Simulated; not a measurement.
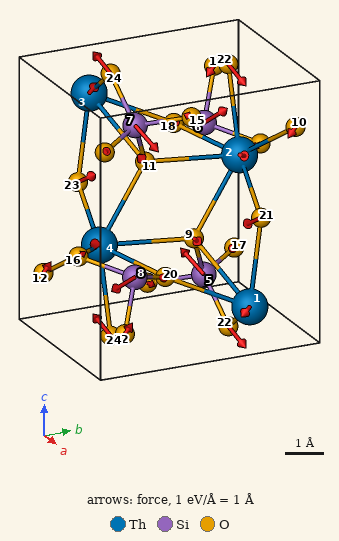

Starting geometry of crystalline ThSiO4 (built on the ThSiO4-type type) (coarse preliminary run) with the computed forces as red arrows. The picture is a ball-and-stick view of the reduced cell, seen slightly off an axis. Lengths and directions refer to the drawn axes.

The calculation used DFT PBE, scalar-relativistic, plane waves, PAW. Settings: plane-wave cutoff 420 eV; k-point mesh 4 × 4 × 4; occupations gaussian; smearing width 0.05 eV; no spin polarisation; cell relaxed at fixed volume; force threshold 0.04 eV/Å; at most 40 steps.

> What follows when this structure is relaxed?

It isn't relaxed: the largest force vector, on Si atoms, is 1.07 eV/Å. The final displacements follow the starting forces only in part (cosine between the two patterns 0.47). Over 5 accepted moves (6 points after the start) the energy falls by 0.283 eV per cell of the calculation. The largest force component goes from 0.85 to 0.032 eV/Å. Pressure: −8.90 GPa at the start and −6.79 GPa at the end. The SCF was repeated once at an unchanged geometry on a basis and grid sized afresh for the cell, which shifted the energy by 1.8 meV per cell of the calculation at most. The largest moves relative to the cell, 0.10 Å, are those of O atoms. By element the largest moves are O 0.10 Å, Th 0.08 Å, Si 0.03 Å. The drawn cell changes at constant volume: a 6.669 → 6.632 Å (−0.6 %), b 6.960 → 7.048 Å (+1.3 %), c 7.155 → 7.119 Å (−0.5 %), γ 104.9° → 105.3°. Some distances before and after: O–Th 2.642 → 2.789 Å, O–Th 2.586 → 2.477 Å, O–Th 2.575 → 2.512 Å, O–Th 2.457 → 2.409 Å. Bond angles that change, for instance: Th–O–Si 141.6° → 136.8°, Th–O–Th 112.2° → 115.6°, Th–O–Th 104.5° → 101.2°. The space group stays P2_1/c (No. 14). The run took 3 min on 8 threads of Arm Neoverse N1, with other jobs on the host, peak memory 2.2 GiB.
